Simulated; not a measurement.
System: F on a slab of content Ag.

Starting cell:
```yaml
crystal:
  lattice:
    - [2.86690, 0.00000, 0.00000]
    - [-1.43350, 2.48280, 0.00000]
    - [0.00000, 0.00000, 24.02250]
  atoms:
    - { symbol: Ag, position: [0.66667, 0.33333, 0.35384] }
    - { symbol: Ag, position: [0.33333, 0.66667, 0.45128] }
    - { symbol: Ag, position: [0.00000, 0.00000, 0.54722] }
    - { symbol: Ag, position: [0.66667, 0.33333, 0.64369] }
```

How it was computed, with an electronic-structure code: adsorption at several starting sites on a slab cut from the named crystal, one adsorbate a surface cell, the lower planes held, the adsorption energy counts from the clean slab and the free, spin-polarised adsorbate, negative where bound, plane waves with PAW datasets, Γ-centred k mesh. Level: PBEsol, no spin polarisation.

| setting | value |
| --- | --- |
| crystal formula | Ag |
| crystal space group number | 225 |
| Miller index h | 1 |
| Miller index k | 1 |
| Miller index l | 1 |
| top plane | Ag |
| bottom plane | Ag |
| planes | 4 |
| surface cell | (1, 1) |
| slab thickness as cut | 7.02 Å |
| vacuum | 17 Å |
| surface area | 7.118 Å² |
| wave cutoff | 420 eV |
| k mesh | 12×12×1 |
| occupations | Gaussian |
| smearing width | 0.1 eV |
| boundary | dipole corrected |
| adsorbate | F |

Sites are named by a rule of distances and placed in fractions of the cell vectors a and b; the slab's top layers relax too; key: 1 = top site at (0.67, 0.33); 2 = hollow site at (0.00, 0.00); 3 = bridge site at (0.17, 0.83).

What does the calculation give for the adsorption energy of each starting site?

The adsorbate slid sideways from no. 3 (by 0.8 Å). Among these starts the lowest is no. 3, at −3.074 eV; the next, no. 2, is 0.055 eV higher.

| starting site | adsorption energy (eV) | height over highest slab atom (Å) | lateral move (Å) | dipole change (e Å) |
| --- | --- | --- | --- | --- |
| no. 1 | −2.224 | 1.962 | 0.00 | −0.237 |
| no. 2 | −3.019 | 1.461 | 0.00 | −0.198 |
| no. 3 | −3.074 | 1.450 | 0.83 | −0.193 |

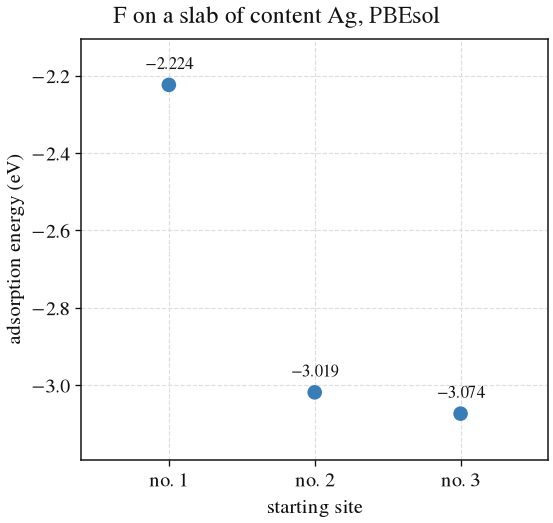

Limits of the calculation: no spin polarisation, a magnetic state may lie lower; xc potential rough in thin density.

Time and hardware: 4 timed runs behind this (PBEsol relaxation; inputs of 4 to 5 atoms) needed 31 s to 4.2 min of wall time each, on 2 threads of Arm Neoverse V1. Launch command: `dft run input.yaml --threads 2 --pin off --max-ram 5120MiB --backend cpu --events-out ev --progress --plain --runs-dir out`. The hosts were shared with other jobs. The program was a development build.
